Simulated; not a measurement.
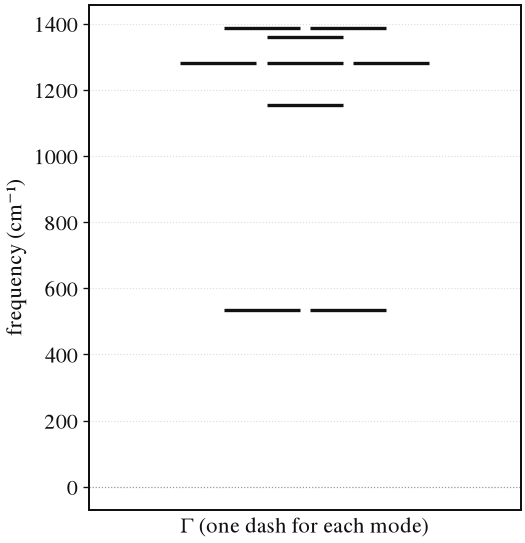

Zone-centre optical phonon frequencies (the three acoustic modes are left out) for C, space group P6_3/mmc (No. 194).

No frequency is imaginary, so the structure is stable to these displacements (zone-boundary modes weren't tested here). The highest mode lies at 1387.6 cm⁻¹. The optical modes lie at 533.0 (×2), 1153.9, 1281.2 (×2), 1290.6, 1361.0, 1387.6 (×2) cm⁻¹.

Calculation: infrared-active and silent optical phonons at the zone centre of an insulator with atoms at rest in the given cell, intensity summed over the level, zero macroscopic field, imaginary frequencies are negative; PAW. Level: PBE, no spin polarisation.

```csv
setting,value
wave cutoff,420 eV
k mesh,12×12×6
occupations,fixed
pressure,35 GPa
```

Structure:
```cif
data_structure
_symmetry_space_group_name_H-M 'P 1'
_symmetry_Int_Tables_number 1
_cell_length_a 2.4524
_cell_length_b 2.4524
_cell_length_c 4.0843
_cell_angle_alpha 90.000
_cell_angle_beta 90.000
_cell_angle_gamma 120.000
_cell_volume 21.27
loop_
_atom_site_label
_atom_site_type_symbol
_atom_site_fract_x
_atom_site_fract_y
_atom_site_fract_z
_atom_site_occupancy
C1 C 0.33333 0.66667 0.06301 1
C2 C 0.66667 0.33333 0.56301 1
C3 C 0.33333 0.66667 0.43699 1
C4 C 0.66667 0.33333 0.93699 1
```

Note: response not fully shown to be converged on the k mesh.

The PBE phonon run behind this took 21 s of wall time on one thread of AMD EPYC 9R45 (Zen 5), with a peak memory of 0.64 GiB. Command: `dft run input.yaml --threads 1 --pin off --max-ram 3072MiB --backend cpu --events-out ev --progress --plain --runs-dir out`. The host was shared with other jobs. The program was a development build.
